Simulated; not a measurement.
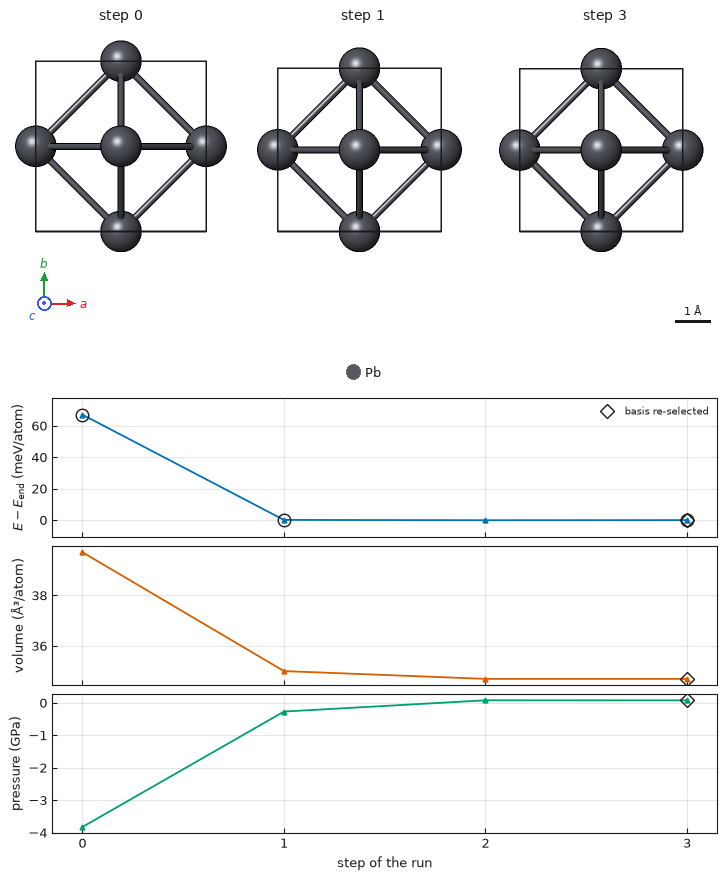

Frames of a relaxation of a crystal of Pb (set up in Pm-3m) (coarse preliminary run), marked on the history of the run. The picture is a ball-and-stick view of the cell of the calculation, seen along the c axis.

Case: 2 of 2 Ca taken out, relaxed.

These are results of an electronic-structure code, DFT r2SCAN, scalar-relativistic, plane waves, PAW, not measurements.

Input file:
```yaml
crystal:
  lattice:
    - [4.9205489311, 0.0, 0.0]
    - [0.0, 4.9205489311, 0.0]
    - [0.0, 0.0, 4.9205489311]
  atoms:
    - { symbol: Pb, position: [0.0, 0.5, 0.5] }
    - { symbol: Pb, position: [0.5, 0.0, 0.5] }
    - { symbol: Pb, position: [0.5, 0.5, 0.0] }
basis:
  ecutwfc: 500
kpoints:
  mp_grid: { grid: [4, 4, 4] }
hamiltonian:
  xc: r2scan
scf:
  occupations: { method: gaussian, width: 0.1 }
output:
  forces: true
  stress: true
  eigenvalues: true
relax:
  adjacent_minimum: "off"
  f_tol: 0.0325
  max_steps: 70
  cell: { stress_tol: 0.24 }
```

Run as
```bash
dft run input.yaml --threads 2 --pin off --max-ram 5120MiB --backend cpu --events-out ev --progress --plain --runs-dir out
```

Question: Describe the path.

Answer: No atom moves by more than 0.005 Å relative to the cell. The drawn cell changes as follows: a = b = c 4.921 → 4.704 Å (−4.4 %); the volume changes by −12.6 %. Among the contacts that change: Pb1–Pb2 3.479 → 3.326 Å. The space group stays Pm-3m (No. 221). The energy falls by 67.1 meV per atom in 2 accepted moves (3 points after the start). All forces vanish by symmetry, so only the cell relaxes. Pressure: −3.82 GPa at the start and 0.08 GPa at the end. The SCF was repeated once at an unchanged geometry on a basis and grid sized afresh for the cell, which shifted the energy by 0.1 meV per atom at most. Energy changes below include the shifts from bases selected anew. From step 0 to 1: volume −11.8 %, energy −67.0 meV per atom. From step 1 to 3: volume −0.9 %, energy −0.1 meV per atom.

```csv
step,"E − E(0), meV/atom","pressure, GPa","volume, Å³/atom",note
0,0.00,-3.82,39.712,
1,-66.97,-0.27,35.007,
2,-67.16,0.08,34.698,
3,-67.10,0.08,34.698,"same geometry, new basis"
```

The r2SCAN cell relaxation behind this (3 atoms in its input) took 6.4 s (wall time) on 2 threads of Intel Xeon Platinum 8581C (Emerald Rapids), with a peak memory of 0.64 GiB. The host was shared, so the time is rough. The program was a development build.
